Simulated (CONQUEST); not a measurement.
## A series of single points on SnSe

System: SnSe (Pnma, 8 atoms in the cell).
Method: Kohn-Sham DFT of a periodic cell, LDA, PseudoDojo NC LDA, no spin polarisation (CONQUEST 1.3).

The 7 runs differ only in the geometry, by an even scaling of the cell at fixed fractional positions. The structure derives from an entry of the Crystallography Open Database.

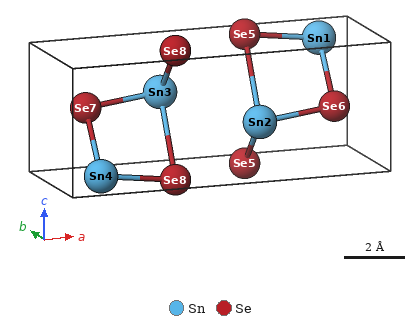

Figure 1. The structure of run 4 (ball-and-stick view of the cell of the calculation, set on other vectors, seen slightly off an axis; atoms are numbered from 1 in the order of the input).

### Input of run 4
```
IO.Title SnSe
IO.Coordinates coords.dat
IO.FractionalAtomicCoords T
IO.Iprint 2
IO.Iprint_init 1
General.NumberOfSpecies 2
General.PseudopotentialType hamann
AtomMove.TypeOfRun static
AtomMove.FullStress T
Grid.PointsAlongX 40
Grid.PointsAlongY 48
Grid.PointsAlongZ 108
DM.SolutionMethod diagon
Diag.MPMesh T
Diag.GammaCentred T
Diag.MPMeshX 6
Diag.MPMeshY 6
Diag.MPMeshZ 3
Diag.kT 0.00183747
minE.SCTolerance 1e-6
SC.MaxIters 100
IO.AtomChargeOutput T
%block ChemicalSpeciesLabel
1 118.710 Sn
2 78.960 Se
%endblock
```

Command:
```bash
OMP_NUM_THREADS=1 Conquest
```

Lattice vectors (Å) and fractional positions of run 4:
```
   4.190000    0.000000    0.000000
   0.000000    4.460000    0.000000
   0.000000    0.000000   11.420000
Sn  0.750000  0.909000  0.877000
Sn  0.250000  0.409000  0.623000
Sn  0.750000  0.591000  0.377000
Sn  0.250000  0.091000  0.123000
Se  0.750000  0.984000  0.643000
Se  0.250000  0.484000  0.857000
Se  0.750000  0.516000  0.143000
Se  0.250000  0.016000  0.357000
```

Run 2 has the same physical settings and fractional positions; its lattice vectors (Å) are:
```
   4.133371    0.000000    0.000000
   0.000000    4.399722    0.000000
   0.000000    0.000000   11.265657
```

### Results, with one run withheld

```tsv
run	volume per atom (Å³)	free energy per atom, from the lowest run given (meV)	pressure (GPa)	gap on the mesh (eV)
1	25.076	10.10	2.84	0.49
2	25.609	?	?	?
3	26.143	0.00	0.18	0.49
4	26.676	1.21	−0.92	0.50
5	27.210	6.01	−1.97	0.51
6	27.743	14.21	−2.92	0.53
7	28.277	25.14	−3.64	0.54
```

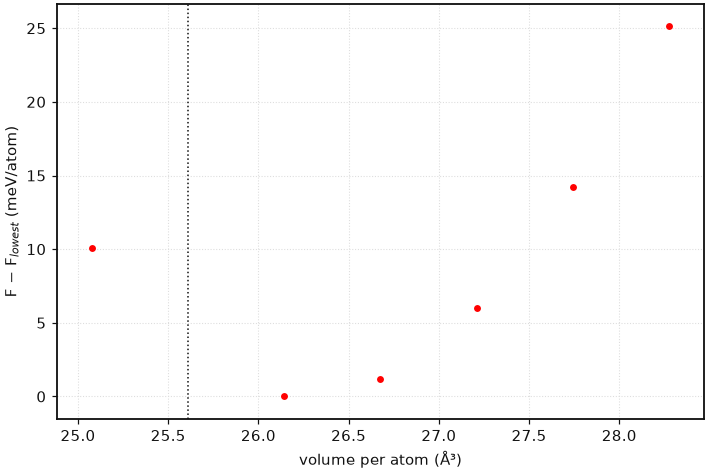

Figure 2. Free energy per atom of the runs given; the dotted line marks run 2.

Fit the runs given and predict run 2.

A cubic polynomial in V^(−2/3) (the Birch–Murnaghan form), fitted to the 6 runs given, misses them by at most 0.06 meV per atom. With x = V^(−2/3) − 0.11161 Å⁻², it reads F = 2.1729 − 2742.5 x + 8.3197e+05 x² + 1.459e+06 x³ (meV per atom). At run 2 it gives 2.79 meV per atom, and the run itself gives 2.81. The slope of the fit gives a pressure −dF/dV of 1.50 GPa there, and the run prints 1.51 GPa. The fit has its minimum at 26.238 Å³ per atom, where V d²F/dV² gives 58.4 GPa. Cell shape and fractional positions are held, so this is the stiffness under even scaling; the relaxed bulk modulus wasn't computed and can be far lower in a crystal of layers, chains or molecules like this one. The gap on the mesh lies between 0.49 eV (run 2) and 0.54 eV (run 7); run 2 has 0.49 eV. These are gaps of this functional on this mesh, which can miss the band edges; they aren't the measured gap.

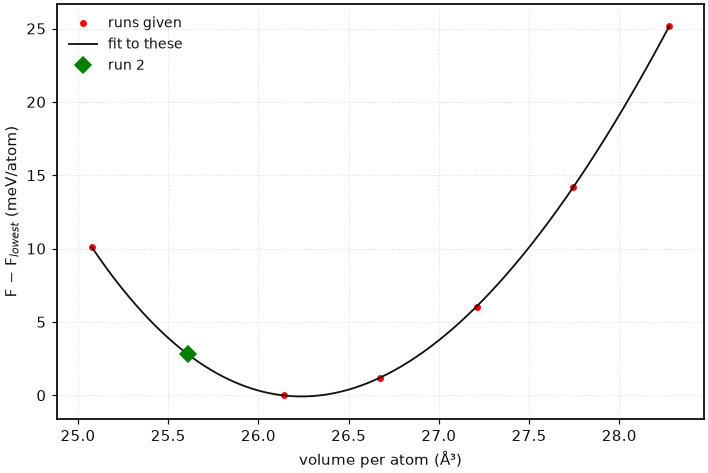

Figure 3. The fit and the withheld run.

### Some lines of the output (run 2)
```
[...]
          DFT Total Energy                 :      -799.062060493111858 Ha
          Free Energy (E-TS)               :      -799.065862086935908 Ha
          DFT Total Energy                 :      -799.065147903851312 Ha
          Free Energy (E-TS)               :      -799.065469330819838 Ha
          DFT Total Energy                 :      -799.065422816534806 Ha
          Free Energy (E-TS)               :      -799.065456655449111 Ha
          DFT Total Energy                 :      -799.065434689109566 Ha
          Free Energy (E-TS)               :      -799.065451633997668 Ha
          DFT Total Energy                 :      -799.065444875447611 Ha
          Free Energy (E-TS)               :      -799.065451744176471 Ha
          DFT Total Energy                 :      -799.065445245041587 Ha
      | Free Energy as E-TS      =      -799.065451744176471 Ha
      |* DFT total energy        =      -799.065445245041587 Ha
    force: Average pressure:      1.50833383 GPa
```

Notes: With a small basis of atomic orbitals these values can differ much from converged plane-wave results.

Cost: 7 timed runs behind this (LDA equation of state) took 77 to 86 s of wall time each (median 79 s), on one thread of Intel Xeon Platinum 8488C (Sapphire Rapids). The hosts were shared, so the times are rough.
